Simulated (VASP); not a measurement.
Molecular dynamics of CaIn (part 1 of 4)

- system: CaIn (16 atoms in the cell)
- method: Kohn-Sham DFT of a periodic cell, PBEsol with D3(BJ), VASP PAW PBE potentials, recommended (VASP 6.6.1)

The structure derives from a Materials Project entry. The run did not end well.

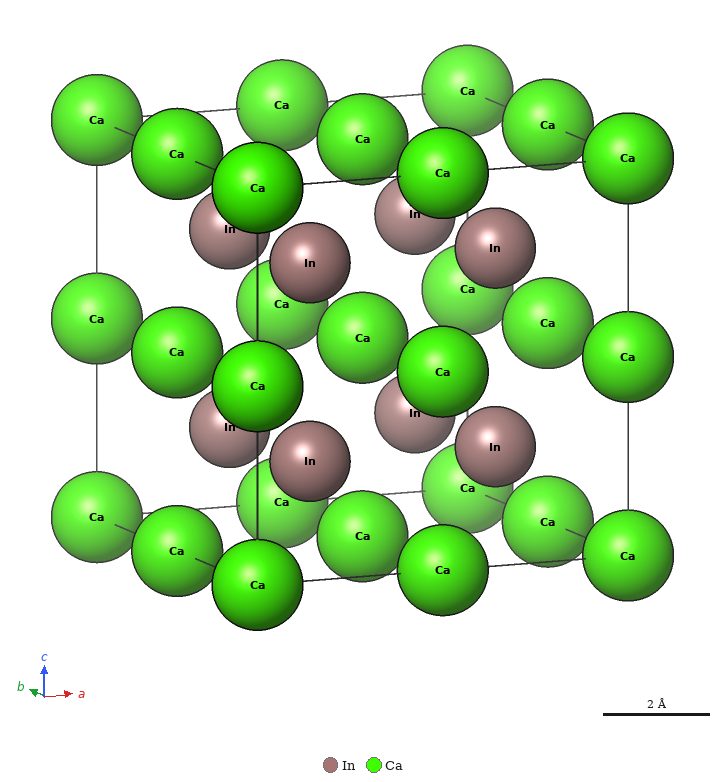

Fig. 1: The input geometry (spheres-only view of the cell of the calculation, seen slightly off an axis).

INCAR
```
SYSTEM = CaIn
  ALGO = Fast
  ANDERSEN_PROB = 0.0
  EDIFF = 1E-5
  ENCUT = 420
  GGA = PS
  IBRION = 0
  ISIF = 2
  ISMEAR = 1
  ISYM = 0
  IVDW = 12
  LASPH = .True.
  LCHARG = .False.
  LREAL = Auto
  LWAVE = .False.
  MDALGO = 1
  NELM = 60
  NELMIN = 4
  NSW = 40
  POTIM = 3
  PREC = Single
  RANDOM_SEED = 51327 0 0
  SIGMA = 0.1
  TEBEG = 300
  TEEND = 300
```

KPOINTS
```
k-points
0
Gamma
  1 1 1
  0 0 0
```

POSCAR
```
CaIn
1.0
    7.6867306400      0.0000000000      0.0000000000
    0.0000000000      7.6867306400      0.0000000000
    0.0000000000      0.0000000000      7.6867306400
In Ca
8 8
Direct
    0.2500000000      0.2500000000      0.2500000000
    0.2500000000      0.2500000000      0.7500000000
    0.2500000000      0.7500000000      0.2500000000
    0.2500000000      0.7500000000      0.7500000000
    0.7500000000      0.2500000000      0.2500000000
    0.7500000000      0.2500000000      0.7500000000
    0.7500000000      0.7500000000      0.2500000000
    0.7500000000      0.7500000000      0.7500000000
    0.0000000000      0.0000000000      0.0000000000
    0.0000000000      0.0000000000      0.5000000000
    0.0000000000      0.5000000000      0.0000000000
    0.0000000000      0.5000000000      0.5000000000
    0.5000000000      0.0000000000      0.0000000000
    0.5000000000      0.0000000000      0.5000000000
    0.5000000000      0.5000000000      0.0000000000
    0.5000000000      0.5000000000      0.5000000000
```

Launch command:
```bash
cat potpaw_PBE.64/In_d/POTCAR potpaw_PBE.64/Ca_sv/POTCAR > POTCAR
mpirun -np 1 vasp_std > vasp.out
```

OSZICAR
```
N       E                     dE             d eps       ncg     rms          rms(c)
DAV:   1     0.217539880313E+04    0.21754E+04   -0.74913E+04   220   0.168E+03
DAV:   2     0.216194038452E+03   -0.19592E+04   -0.19184E+04   220   0.528E+02
DAV:   3    -0.288205352687E+02   -0.24501E+03   -0.23902E+03   236   0.211E+02
DAV:   4    -0.549857300708E+02   -0.26165E+02   -0.26026E+02   312   0.542E+01
DAV:   5    -0.570196774036E+02   -0.20339E+01   -0.20303E+01   408   0.141E+01    0.135E+01
RMM:   6    -0.565477654175E+02    0.47191E+00   -0.22894E+00   278   0.718E+00    0.725E+00
RMM:   7    -0.564221707594E+02    0.12559E+00   -0.11901E+00   270   0.457E+00    0.131E+00
RMM:   8    -0.564300350152E+02   -0.78643E-02   -0.30942E-01   282   0.228E+00    0.516E-01
RMM:   9    -0.564378575027E+02   -0.78225E-02   -0.87794E-02   396   0.807E-01    0.410E-01
RMM:  10    -0.564409423073E+02   -0.30848E-02   -0.35014E-02   358   0.455E-01    0.105E-01
RMM:  11    -0.564424592142E+02   -0.15169E-02   -0.15567E-02   404   0.298E-01    0.444E-02
RMM:  12    -0.564431874254E+02   -0.72821E-03   -0.76833E-03   404   0.216E-01    0.839E-02
RMM:  13    -0.564435698226E+02   -0.38240E-03   -0.38205E-03   379   0.173E-01    0.270E-02
RMM:  14    -0.564438602411E+02   -0.29042E-03   -0.30101E-03   383   0.135E-01    0.364E-02
RMM:  15    -0.564440312617E+02   -0.17102E-03   -0.17176E-03   370   0.110E-01    0.375E-02
RMM:  16    -0.564441742108E+02   -0.14295E-03   -0.13679E-03   376   0.975E-02    0.854E-02
RMM:  17    -0.564442370499E+02   -0.62839E-04   -0.79329E-04   373   0.842E-02    0.267E-02
RMM:  18    -0.564443074925E+02   -0.70443E-04   -0.71948E-04   358   0.710E-02    0.269E-02
RMM:  19    -0.564443528893E+02   -0.45397E-04   -0.48666E-04   363   0.637E-02    0.291E-02
RMM:  20    -0.564443895490E+02   -0.36660E-04   -0.38446E-04   355   0.525E-02    0.339E-02
RMM:  21    -0.564444157611E+02   -0.26212E-04   -0.28109E-04   341   0.465E-02    0.293E-02
RMM:  22    -0.564444372108E+02   -0.21450E-04   -0.23519E-04   324   0.428E-02    0.288E-02
RMM:  23    -0.564444542275E+02   -0.17017E-04   -0.18623E-04   324   0.372E-02    0.259E-02
RMM:  24    -0.564444682326E+02   -0.14005E-04   -0.15505E-04   305   0.341E-02    0.247E-02
RMM:  25    -0.564444801438E+02   -0.11911E-04   -0.13534E-04   264   0.314E-02    0.236E-02
RMM:  26    -0.564444881573E+02   -0.80136E-05   -0.10247E-04   262   0.289E-02    0.242E-02
RMM:  27    -0.564444952557E+02   -0.70984E-05   -0.88005E-05   222   0.268E-02
      1 T=   300. E= -.61349123E+02 F= -.61930813E+02 E0= -.61948895E+02  EK= 0.58169E+00 SP= 0.00E+00 SK= 0.00E+00
       N       E                     dE             d eps       ncg     rms          rms(c)
DAV:   1    -0.564248411880E+02    0.19647E-01   -0.63782E+00   240   0.884E+00    0.728E-01
RMM:   2    -0.564391649959E+02   -0.14324E-01   -0.20223E-01   258   0.214E+00    0.300E-01
RMM:   3    -0.564419027003E+02   -0.27377E-02   -0.38830E-02   326   0.985E-01    0.146E-01
RMM:   4    -0.564421534198E+02   -0.25072E-03   -0.46472E-03   321   0.276E-01    0.136E-01
RMM:   5    -0.564422560274E+02   -0.10261E-03   -0.17963E-03   370   0.146E-01    0.649E-02
RMM:   6    -0.564423317173E+02   -0.75690E-04   -0.93581E-04   359   0.782E-02    0.127E-02
RMM:   7    -0.564423874524E+02   -0.55735E-04   -0.63792E-04   273   0.570E-02    0.848E-03
RMM:   8    -0.564424255643E+02   -0.38112E-04   -0.41813E-04   247   0.465E-02    0.928E-03
RMM:   9    -0.564424564616E+02   -0.30897E-04   -0.32955E-04   250   0.404E-02    0.667E-03
RMM:  10    -0.564424786353E+02   -0.22174E-04   -0.23159E-04   235   0.344E-02    0.503E-03
RMM:  11    -0.564424961444E+02   -0.17509E-04   -0.19463E-04   226   0.309E-02    0.283E-03
RMM:  12    -0.564425094143E+02   -0.13270E-04   -0.14706E-04   226   0.278E-02    0.284E-03
RMM:  13    -0.564425201014E+02   -0.10687E-04   -0.11862E-04   215   0.245E-02    0.426E-03
RMM:  14    -0.564425292102E+02   -0.91088E-05   -0.10090E-04   199   0.223E-02    0.487E-03
RMM:  15    -0.564425361340E+02   -0.69238E-05   -0.79267E-05   181   0.200E-02
      2 T=   299. E= -.61349076E+02 F= -.61928854E+02 E0= -.61946938E+02  EK= 0.57978E+00 SP= 0.00E+00 SK= 0.00E+00
       N       E                     dE             d eps       ncg     rms          rms(c)
DAV:   1    -0.564349577568E+02    0.75715E-02   -0.29088E-02   288   0.276E+00    0.631E-02
RMM:   2    -0.564359694129E+02   -0.10117E-02   -0.10489E-02   251   0.374E-01    0.293E-02
RMM:   3    -0.564361902355E+02   -0.22082E-03   -0.21982E-03   335   0.163E-01    0.199E-02
RMM:   4    -0.564362179868E+02   -0.27751E-04   -0.39849E-04   321   0.687E-02    0.152E-02
RMM:   5    -0.564362272087E+02   -0.92219E-05   -0.11793E-04   249   0.419E-02    0.117E-02
RMM:   6    -0.564362340386E+02   -0.68299E-05   -0.91688E-05   239   0.326E-02
      3 T=   296. E= -.61348946E+02 F= -.61922555E+02 E0= -.61940629E+02  EK= 0.57361E+00 SP= 0.00E+00 SK= 0.00E+00
       N       E                     dE             d eps       ncg     rms          rms(c)
DAV:   1    -0.564228611025E+02    0.13366E-01   -0.62818E-02   282   0.280E+00    0.592E-02
RMM:   2    -0.564244494754E+02   -0.15884E-02   -0.16242E-02   275   0.415E-01    0.305E-02
RMM:   3    -0.564246009351E+02   -0.15146E-03   -0.19266E-03   345   0.174E-01    0.172E-02
RMM:   4    -0.564246809663E+02   -0.80031E-04   -0.79836E-04   311   0.876E-02    0.108E-02
RMM:   5    -0.564247185773E+02   -0.37611E-04   -0.40881E-04   246   0.655E-02    0.513E-03
RMM:   6    -0.564247542084E+02   -0.35631E-04   -0.36009E-04   241   0.521E-02    0.483E-03
RMM:   7    -0.564247796181E+02   -0.25410E-04   -0.25405E-04   239   0.457E-02    0.370E-03
RMM:   8    -0.564247998772E+02   -0.20259E-04   -0.20380E-04   223   0.408E-02    0.252E-03
RMM:   9    -0.564248159665E+02   -0.16089E-04   -0.16268E-04   232   0.380E-02    0.132E-03
RMM:  10    -0.564248290152E+02   -0.13049E-04   -0.13392E-04   219   0.338E-02    0.182E-03
RMM:  11    -0.564248417379E+02   -0.12723E-04   -0.13249E-04   216   0.313E-02    0.194E-03
RMM:  12    -0.564248495095E+02   -0.77716E-05   -0.87376E-05   213   0.288E-02
      4 T=   290. E= -.61348433E+02 F= -.61911173E+02 E0= -.61929233E+02  EK= 0.56274E+00 SP= 0.00E+00 SK= 0.00E+00
       N       E                     dE             d eps       ncg     rms          rms(c)
DAV:   1    -0.564075924998E+02    0.17249E-01   -0.28060E-02   274   0.268E+00    0.440E-02
RMM:   2    -0.564084455899E+02   -0.85309E-03   -0.87469E-03   303   0.321E-01    0.201E-02
RMM:   3    -0.564086043267E+02   -0.15874E-03   -0.17143E-03   372   0.142E-01    0.177E-02
RMM:   4    -0.564086570005E+02   -0.52674E-04   -0.58999E-04   332   0.703E-02    0.186E-02
RMM:   5    -0.564086892900E+02   -0.32289E-04   -0.34680E-04   275   0.531E-02    0.164E-02
RMM:   6    -0.564087127475E+02   -0.23457E-04   -0.26652E-04   253   0.466E-02    0.609E-03
RMM:   7    -0.564087316684E+02   -0.18921E-04   -0.19946E-04   253   0.411E-02    0.888E-03
RMM:   8    -0.564087479046E+02   -0.16236E-04   -0.16960E-04   247   0.378E-02    0.365E-03
RMM:   9    -0.564087596924E+02   -0.11788E-04   -0.12778E-04   235   0.329E-02    0.376E-03
RMM:  10    -0.564087719317E+02   -0.12239E-04   -0.13131E-04   238   0.312E-02    0.376E-03
RMM:  11    -0.564087782265E+02   -0.62948E-05   -0.77074E-05   232   0.274E-02
      5 T=   282. E= -.61348035E+02 F= -.61895104E+02 E0= -.61913143E+02  EK= 0.54707E+00 SP= 0.00E+00 SK= 0.00E+00
       N       E                     dE             d eps       ncg     rms          rms(c)
DAV:   1    -0.563873095235E+02    0.21462E-01   -0.29341E-02   282   0.260E+00    0.401E-02
RMM:   2    -0.563881719702E+02   -0.86245E-03   -0.88434E-03   283   0.301E-01    0.149E-02
RMM:   3    -0.563882729640E+02   -0.10099E-03   -0.11289E-03   325   0.128E-01    0.951E-03
RMM:   4    -0.563883051524E+02   -0.32188E-04   -0.35988E-04   292   0.594E-02    0.829E-03
RMM:   5    -0.563883192575E+02   -0.14105E-04   -0.16846E-04   253   0.429E-02    0.671E-03
RMM:   6    -0.563883313470E+02   -0.12089E-04   -0.12803E-04   253   0.325E-02    0.443E-03
RMM:   7    -0.563883394747E+02   -0.81277E-05   -0.84545E-05   246   0.295E-02
      6 T=   272. E= -.61347964E+02 F= -.61874668E+02 E0= -.61892681E+02  EK= 0.52670E+00 SP= 0.00E+00 SK= 0.00E+00
       N       E                     dE             d eps       ncg     rms          rms(c)
DAV:   1    -0.563626107279E+02    0.25721E-01   -0.29827E-02   284   0.259E+00    0.319E-02
RMM:   2    -0.563636302742E+02   -0.10195E-02   -0.10274E-02   283   0.289E-01    0.157E-02
RMM:   3    -0.563637111006E+02   -0.80826E-04   -0.11047E-03   327   0.121E-01    0.119E-02
RMM:   4    -0.563637478580E+02   -0.36757E-04   -0.39875E-04   269   0.623E-02    0.109E-02
RMM:   5    -0.563637711957E+02   -0.23338E-04   -0.25723E-04   247   0.492E-02    0.775E-03
RMM:   6    -0.563637902793E+02   -0.19084E-04   -0.20374E-04   238   0.400E-02    0.320E-03
RMM:   7    -0.563638048229E+02   -0.14544E-04   -0.15181E-04   228   0.355E-02    0.189E-03
RMM:   8    -0.563638169582E+02   -0.12135E-04   -0.12949E-04   222   0.316E-02    0.189E-03
RMM:   9    -0.563638263618E+02   -0.94035E-05   -0.10297E-04   226   0.288E-02    0.243E-03
RMM:  10    -0.563638357455E+02   -0.93838E-05   -0.10000E-04   211   0.258E-02
      7 T=   259. E= -.61347783E+02 F= -.61850167E+02 E0= -.61868150E+02  EK= 0.50238E+00 SP= 0.00E+00 SK= 0.00E+00
       N       E                     dE             d eps       ncg     rms          rms(c)
DAV:   1    -0.563335278704E+02    0.30298E-01   -0.26662E-02   288   0.250E+00    0.239E-02
RMM:   2    -0.563354694833E+02   -0.19416E-02   -0.19554E-02   273   0.358E-01    0.105E-02
RMM:   3    -0.563358107857E+02   -0.34130E-03   -0.33316E-03   320   0.177E-01    0.104E-02
RMM:   4    -0.563358807585E+02   -0.69973E-04   -0.76926E-04   298   0.806E-02    0.105E-02
RMM:   5    -0.563359067237E+02   -0.25965E-04   -0.29921E-04   266   0.571E-02    0.103E-02
RMM:   6    -0.563359307701E+02   -0.24046E-04   -0.25047E-04   250   0.440E-02    0.102E-02
RMM:   7    -0.563359475561E+02   -0.16786E-04   -0.17814E-04   248   0.400E-02    0.107E-02
RMM:   8    -0.563359623387E+02   -0.14783E-04   -0.15956E-04   223   0.339E-02    0.113E-02
RMM:   9    -0.563359749937E+02   -0.12655E-04   -0.12973E-04   245   0.335E-02    0.195E-02
RMM:  10    -0.563359861853E+02   -0.11192E-04   -0.13205E-04   250   0.380E-02    0.258E-02
RMM:  11    -0.563359898983E+02   -0.37130E-05   -0.83293E-05   227   0.306E-02
      8 T=   245. E= -.61347334E+02 F= -.61822323E+02 E0= -.61840272E+02  EK= 0.47499E+00 SP= 0.00E+00 SK= 0.00E+00
       N       E                     dE             d eps       ncg     rms          rms(c)
DAV:   1    -0.563042615076E+02    0.31725E-01   -0.39248E-02   296   0.238E+00    0.549E-02
RMM:   2    -0.563053850268E+02   -0.11235E-02   -0.11488E-02   288   0.305E-01    0.236E-02
RMM:   3    -0.563054871191E+02   -0.10209E-03   -0.12433E-03   320   0.129E-01    0.104E-02
RMM:   4    -0.563055260768E+02   -0.38958E-04   -0.39422E-04   286   0.647E-02    0.500E-03
RMM:   5    -0.563055469308E+02   -0.20854E-04   -0.22256E-04   259   0.483E-02    0.316E-03
RMM:   6    -0.563055646455E+02   -0.17715E-04   -0.18736E-04   250   0.397E-02    0.296E-03
RMM:   7    -0.563055773543E+02   -0.12709E-04   -0.13478E-04   232   0.350E-02    0.224E-03
RMM:   8    -0.563055913867E+02   -0.14032E-04   -0.14935E-04   243   0.324E-02    0.155E-03
RMM:   9    -0.563055984998E+02   -0.71131E-05   -0.85902E-05   226   0.292E-02
      9 T=   230. E= -.61346933E+02 F= -.61791933E+02 E0= -.61809845E+02  EK= 0.44500E+00 SP= 0.00E+00 SK= 0.00E+00
       N       E                     dE             d eps       ncg     rms          rms(c)
DAV:   1    -0.562722648820E+02    0.33327E-01   -0.18834E-02   296   0.224E+00    0.238E-02
RMM:   2    -0.562731202861E+02   -0.85540E-03   -0.86836E-03   285   0.262E-01    0.158E-02
RMM:   3    -0.562731961386E+02   -0.75853E-04   -0.97222E-04   330   0.111E-01    0.130E-02
RMM:   4    -0.562732294934E+02   -0.33355E-04   -0.35061E-04   273   0.587E-02    0.101E-02
RMM:   5    -0.562732476236E+02   -0.18130E-04   -0.19700E-04   246   0.448E-02    0.432E-03
RMM:   6    -0.562732637205E+02   -0.16097E-04   -0.16741E-04   237   0.376E-02    0.188E-03
RMM:   7    -0.562732755002E+02   -0.11780E-04   -0.12321E-04   235   0.334E-02    0.220E-03
RMM:   8    -0.562732853422E+02   -0.98421E-05   -0.10353E-04   231   0.297E-02    0.174E-03
RMM:   9    -0.562732934138E+02   -0.80716E-05   -0.87562E-05   228   0.275E-02
     10 T=   213. E= -.61346599E+02 F= -.61759628E+02 E0= -.61777504E+02  EK= 0.41303E+00 SP= 0.00E+00 SK= 0.00E+00
       N       E                     dE             d eps       ncg     rms          rms(c)
DAV:   1    -0.562392555050E+02    0.34030E-01   -0.15477E-02   274   0.208E+00    0.245E-02
RMM:   2    -0.562398214532E+02   -0.56595E-03   -0.57358E-03   296   0.218E-01    0.918E-03
RMM:   3    -0.562398702267E+02   -0.48774E-04   -0.66266E-04   310   0.910E-02    0.559E-03
RMM:   4    -0.562399020551E+02   -0.31828E-04   -0.32969E-04   271   0.522E-02    0.548E-03
RMM:   5    -0.562399205481E+02   -0.18493E-04   -0.20035E-04   254   0.414E-02    0.436E-03
RMM:   6    -0.562399367732E+02   -0.16225E-04   -0.17204E-04   241   0.352E-02    0.320E-03
RMM:   7    -0.562399487811E+02   -0.12008E-04   -0.12856E-04   242   0.312E-02    0.167E-03
RMM:   8    -0.562399589794E+02   -0.10198E-04   -0.11153E-04   222   0.275E-02    0.895E-04
RMM:   9    -0.562399672131E+02   -0.82337E-05   -0.90667E-05   227   0.257E-02
     11 T=   196. E= -.61346361E+02 F= -.61726301E+02 E0= -.61744143E+02  EK= 0.37994E+00 SP= 0.00E+00 SK= 0.00E+00
       N       E                     dE             d eps       ncg     rms          rms(c)
DAV:   1    -0.562060325429E+02    0.33926E-01   -0.14692E-02   274   0.195E+00    0.214E-02
RMM:   2    -0.562064285300E+02   -0.39599E-03   -0.40123E-03   279   0.189E-01    0.873E-03
RMM:   3    -0.562064758834E+02   -0.47353E-04   -0.61280E-04   307   0.868E-02    0.513E-03
RMM:   4    -0.562065005867E+02   -0.24703E-04   -0.25438E-04   270   0.488E-02    0.486E-03
RMM:   5    -0.562065140590E+02   -0.13472E-04   -0.14236E-04   244   0.391E-02    0.332E-03
RMM:   6    -0.562065252981E+02   -0.11239E-04   -0.12389E-04   248   0.335E-02    0.288E-03
RMM:   7    -0.562065334031E+02   -0.81050E-05   -0.85873E-05   222   0.291E-02
     12 T=   179. E= -.61346213E+02 F= -.61692864E+02 E0= -.61710677E+02  EK= 0.34665E+00 SP= 0.00E+00 SK= 0.00E+00
       N       E                     dE             d eps       ncg     rms          rms(c)
DAV:   1    -0.561732086704E+02    0.33317E-01   -0.27655E-02   274   0.183E+00    0.199E-02
RMM:   2    -0.561736378253E+02   -0.42915E-03   -0.43386E-03   281   0.187E-01    0.793E-03
RMM:   3    -0.561736817777E+02   -0.43952E-04   -0.57072E-04   299   0.850E-02    0.538E-03
RMM:   4    -0.561737062243E+02   -0.24447E-04   -0.24605E-04   255   0.486E-02    0.604E-03
RMM:   5    -0.561737203533E+02   -0.14129E-04   -0.14996E-04   254   0.393E-02    0.513E-03
RMM:   6    -0.561737318979E+02   -0.11545E-04   -0.11829E-04   226   0.319E-02    0.535E-03
RMM:   7    -0.561737407150E+02   -0.88171E-05   -0.93030E-05   227   0.300E-02
```

Cost: the PBEsol+D3(BJ) dynamics run behind this (16 atoms in its input) was stopped at its time limit after 25 min of wall time on one MPI rank of Intel Xeon Platinum 8375C (Ice Lake). The host was shared with other jobs.
